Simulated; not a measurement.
Consider this structure.

```
CELL_PARAMETERS angstrom
-4.26383 0.00000 0.00000
-2.13191 -3.69258 0.00000
0.00000 0.00000 24.06574
ATOMIC_POSITIONS crystal
Ge 0.00000 0.00000 0.74929
Ge 0.00000 0.00000 0.25071
Sb 0.33333 0.33333 0.58427
Sb 0.66667 0.66667 0.41573
Te 0.00000 0.00000 0.50000
Te 0.33333 0.33333 0.34316
Te 0.66667 0.66667 0.65684
Te 0.33333 0.33333 0.80808
Te 0.66667 0.66667 0.19192
```

Q: Work out the structure from the coordinates.

A: Chemical formula Ge2Sb2Te5. Counting shared atoms by their share gives 2 Ge, 2 Sb, 5 Te, or 9 atoms. Counting contacts within bonding distance, the coordination numbers are Ge 6, Sb 6 and Te 3 to 6 (mean 4.8).

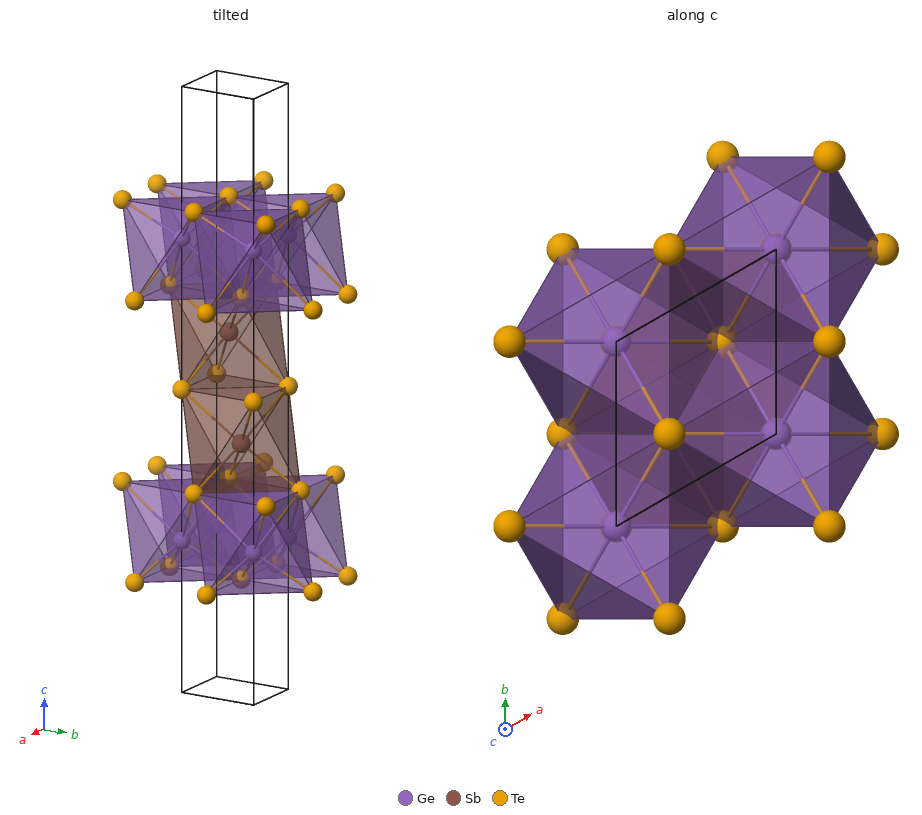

Polyhedral drawing of the structure, looking slightly off an axis and along the c axis. The wireframe shows the simulation cell. Some atoms of the next cells are drawn as well. Colours: germanium purple, antimony brown, tellurium orange.

Its origin is a structure listed in the Materials Project. The crystal was then opened or pressed together across a cut. It was run through an electronic-structure code as a DFT input.

Time and hardware: the PBE single point behind this (9 atoms in its input) took 48 s on 2 threads of Arm Neoverse V2, with a peak memory of 1.3 GiB. The command was `dft run input.yaml --threads 2 --pin off --max-ram 5120MiB --backend cpu --events-out ev --progress --plain --runs-dir out`. The host was shared with other jobs. The program was a development build.
